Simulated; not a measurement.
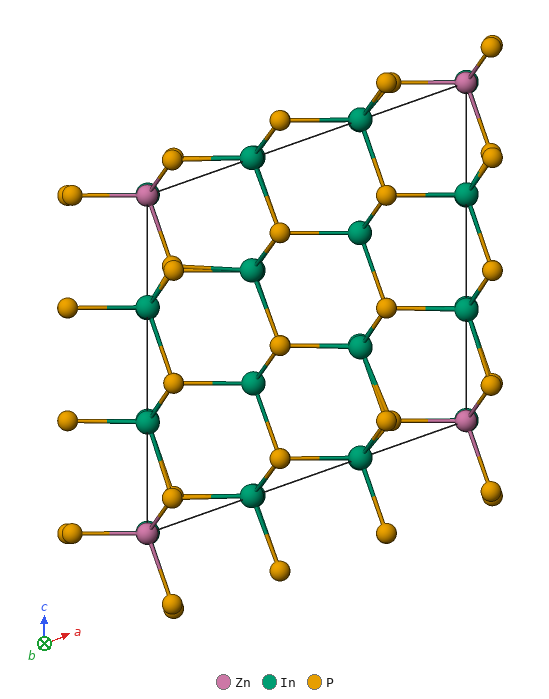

Crystal structure, ball-and-stick style, seen along the b axis. The wireframe shows the simulation cell. A few atoms beyond the faces are included.

Edges and angles: a = 12.433 Å, b = 12.433 Å, c = 12.433 Å, α = 60.00°, β = 60.00°, γ = 60.00°.

The bonds drawn are In–P up to 3.20 Å, P–Zn up to 2.98 Å (cut-off distances).

The composition is ZnIn26P27.

> Identify the Bravais lattice.

Face-centred cubic.

> What lies around Zn?

Each Zn has four P in a tetrahedral arrangement at about 2.4 Å.

> What is In bonded to?

Each In has four P in a tetrahedral arrangement at about 2.5 Å.

> What kind of network do the bonds form?

The bonds build a three-dimensional framework.

Provenance: a structure as deposited in the Crystallography Open Database, repeated into a supercell with a point defect put in. The atoms were relaxed in a fixed cell with DFT, PBE, plane-wave PAW, scalar-relativistic.

Cost: a run of the calculation behind this (54 atoms in its input) needed 4 min of wall time on 4 threads of Arm Neoverse V1, with a peak memory of 8.2 GiB. The host was shared, and the program was a development build.
